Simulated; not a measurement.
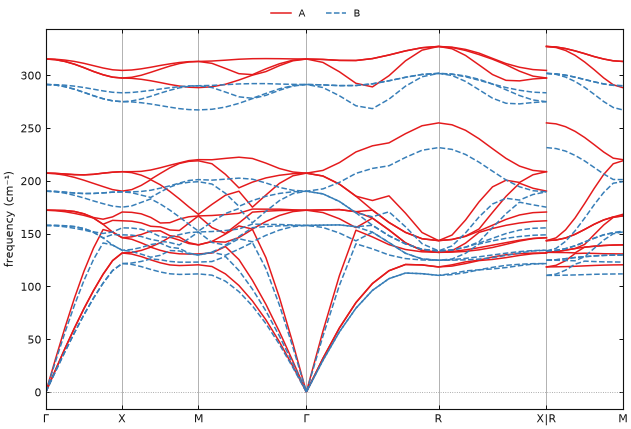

The figure compares two calculations of the phonon dispersion along Γ–X–M–Γ–R–X|R–M. The first is for AlCu₃, space group Pm-3m (No. 221).

The given structure:
```cif
data_structure
_symmetry_space_group_name_H-M 'P 1'
_symmetry_Int_Tables_number 1
_cell_length_a 3.6565
_cell_length_b 3.6565
_cell_length_c 3.6565
_cell_angle_alpha 90.000
_cell_angle_beta 90.000
_cell_angle_gamma 90.000
_cell_volume 48.89
loop_
_atom_site_label
_atom_site_type_symbol
_atom_site_fract_x
_atom_site_fract_y
_atom_site_fract_z
_atom_site_occupancy
Al1 Al 0.00000 0.00000 0.00000 1
Cu1 Cu 0.50000 0.50000 0.00000 1
Cu2 Cu 0.50000 0.00000 0.50000 1
Cu3 Cu 0.00000 0.50000 0.50000 1
```

How it was computed, with an electronic-structure code: harmonic phonon frequencies at points of high symmetry, interpolated from the force constants of a q mesh with the long-range term in polar insulators, imaginary frequencies are negative; plane waves with PAW datasets, Γ-centred k mesh. Level: PBEsol, no spin polarisation.

| setting | value |
| --- | --- |
| wave cutoff | 420 eV |
| k mesh | 12×12×12 |
| occupations | Fermi–Dirac |
| smearing width | 0.15 eV |
| volume relative to the relaxed cell | 1.02 |
| phonon method | linear response |
| q mesh | 2×2×2 |

In the second, the cell is compressed by 3.9 % in volume, to 11.74 Å³/atom.

> Which of A and B is the second calculation, and what did the change do?

A. The highest frequency on the path rises from 301.8 to 327.3 cm⁻¹ (+8.4 %) and the lowest frequency at R rises from 110.5 to 118.5 cm⁻¹ (+7.2 %). The shift of the highest frequency on the path amounts to a Grüneisen parameter of 2.03.

For both, limits of the calculation: levels loosely converged; metal sensitive to the k mesh; the branches are interpolated from a coarse 2×2×2 mesh of wave vectors.

Of two timed runs behind this (PBEsol phonon), the shorter took 12 min of wall time and the longer 13 min, on 2 threads of Arm Neoverse V1. Launch command: `dft run input.yaml --threads 2 --pin off --max-ram 6144MiB --backend cpu --events-out ev --progress --plain --runs-dir out`. The hosts were shared, and the program was a development build.
